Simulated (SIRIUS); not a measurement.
# A series of single points on GeSe

System: GeSe (Fm-3m, 2 atoms in the cell).
Method: Kohn-Sham DFT of a periodic cell, PBEsol, dojo-sr-pbesol-0.4.1-standard, no spin polarisation (SIRIUS 7.10.0).

The 7 runs differ only in the geometry, by an even scaling of the cell at fixed fractional positions. The structure derives from a Materials Project entry.

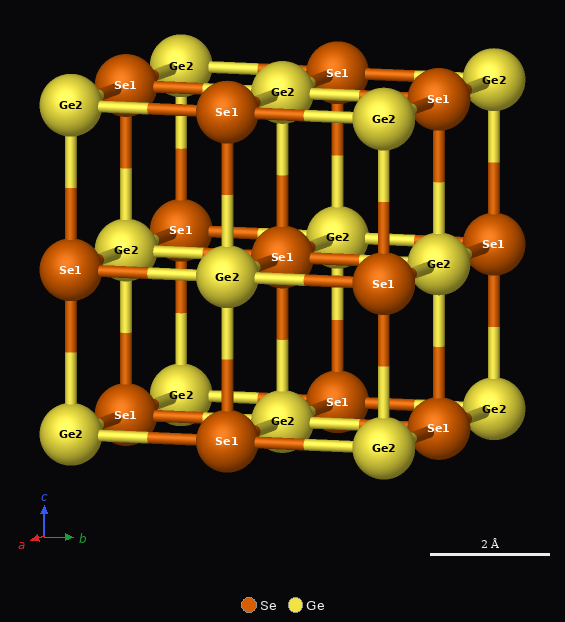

Figure 1. The structure of run 4 (ball-and-stick view of the cell 4 times as large as that of the calculation, set on its symmetry axes, seen slightly off an axis; atoms are numbered from 1 in the order of the input).

### Input of run 4
```
{
  "control": {
    "processing_unit": "cpu",
    "verbosity": 2,
    "num_bands_to_print": 23,
    "print_forces": true,
    "print_stress": true
  },
  "parameters": {
    "electronic_structure_method": "pseudopotential",
    "xc_functionals": ["XC_GGA_X_PBE_SOL", "XC_GGA_C_PBE_SOL"],
    "gk_cutoff": 9.3,
    "pw_cutoff": 18.6,
    "ngridk": [8, 8, 8],
    "shiftk": [0, 0, 0],
    "smearing": "fermi_dirac",
    "smearing_width": 0.0018374661,
    "num_bands": 23,
    "num_mag_dims": 0,
    "num_dft_iter": 100,
    "energy_tol": 1e-08,
    "density_tol": 1e-06
  },
  "iterative_solver": {
    "type": "davidson",
    "min_tolerance": 1e-09,
    "tolerance_scale": [0.1, 0.25]
  },
  "mixer": {
    "type": "anderson",
    "beta": 0.7,
    "max_history": 8
  },
  "settings": {
    "tol_ne": 1e-10,
    "pseudo_grid_cutoff": 6.5
  },
  "unit_cell": {
    "lattice_vectors": [
      [0.0, 0.707106781187, 0.707106781187],
      [0.707106781187, 0.0, 0.707106781187],
      [0.707106781187, 0.707106781187, 0.0]
    ],
    "lattice_vectors_scale": 7.5055258742,
    "atom_coordinate_units": "lattice",
    "atom_types": ["Se", "Ge"],
    "atom_files": {
      "Se": "Se.json",
      "Ge": "Ge.json"
    },
    "atoms": {
      "Se": [
        [0.5, 0.5, 0.5]
      ],
      "Ge": [
        [0.0, 0.0, 0.0]
      ]
    }
  }
}
```

Command:
```bash
upf_to_json Se.upf
upf_to_json Ge.upf
OMP_NUM_THREADS=1 sirius.scf --input=sirius.json --output=out.json --task=0
```

Lattice vectors (Å) and fractional positions of run 4:
```
   0.000000    2.808454    2.808454
   2.808454    0.000000    2.808454
   2.808454    2.808454    0.000000
Se  0.500000  0.500000  0.500000
Ge  0.000000  0.000000  0.000000
```

Run 6 has the same physical settings and fractional positions; its lattice vectors (Å) are:
```
   0.000000    2.845411    2.845411
   2.845411    0.000000    2.845411
   2.845411    2.845411    0.000000
```

### Results, with one run withheld

| run | volume per atom (Å³) | free energy per atom, from the lowest run given (meV) | pressure (GPa) | gap on the mesh (eV) |
| --- | --- | --- | --- | --- |
| 1 | 20.822 | 4.23 | 2.28 | 0.41 |
| 2 | 21.265 | 0.09 | 0.73 | 0.34 |
| 3 | 21.708 | 0.00 | −0.66 | 0.27 |
| 4 | 22.151 | 3.54 | −1.90 | 0.20 |
| 5 | 22.594 | 10.33 | −3.01 | 0.13 |
| 6 | 23.037 | ? | ? | ? |
| 7 | 23.481 | 32.29 | −4.88 | 0.01 |

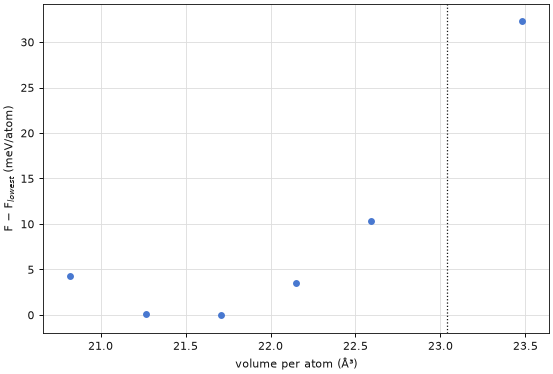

Figure 2. Free energy per atom of the runs given; the dotted line marks run 6.

What should run 6 give?

A cubic polynomial in V^(−2/3) (the Birch–Murnaghan form), fitted to the 6 runs given, misses them by under 0.01 meV per atom. With x = V^(−2/3) − 0.12746 Å⁻², it reads F = 1.7331 − 2283.9 x + 5.9897e+05 x² + 1.1593e+06 x³ (meV per atom). At run 6 it gives 20.00 meV per atom, and the run itself gives 20.01. The slope of the fit gives a pressure −dF/dV of −3.98 GPa there, and the run prints −4.00 GPa. The fit has its minimum at 21.494 Å³ per atom, where V d²F/dV² gives 67.1 GPa: the bulk modulus at this level, since symmetry fixes the shape and the positions. The gap on the mesh goes, without turning, from 0.41 eV in run 1 to 0.01 eV in run 7; run 6 has 0.07 eV. These are gaps of this functional on this mesh, which can miss the band edges; they aren't the measured gap.

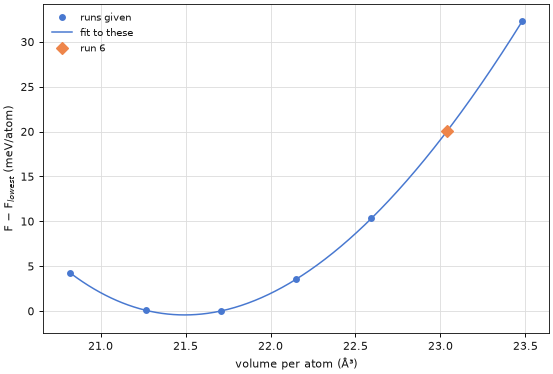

Figure 3. The fit and the withheld run.

### Some lines of the output (run 6)
```
[...]
[find] Free energy (E-TS)             :    -210.32744414 (Ha),    -420.65488828 (Ry)
[find] band gap (eV)                  :       0.07214371
[find] Efermi                         :       0.35731589
[find] Total energy                   :    -210.32740752 (Ha),    -420.65481505 (Ry)
[find] Free energy (E-TS)             :    -210.32744415 (Ha),    -420.65488830 (Ry)
[find] band gap (eV)                  :       0.07216370
[find] Efermi                         :       0.35731691
[find] Total energy                   :    -210.32740753 (Ha),    -420.65481505 (Ry)
[find] band gap (eV)                  :       0.07217641
[find] Efermi                         :       0.35731765
[find] band gap (eV)                  :       0.07217574
[find] Efermi                         :       0.35731730
[find] band gap (eV)                  :       0.07217666
[find] Efermi                         :       0.35731734
```

Time and hardware: 7 timed runs behind this (PBEsol single point; inputs of 2 atoms) took 40 to 47 s of wall time each (median 45 s), on one thread of Arm Neoverse V2. The hosts were shared, so the times are rough.
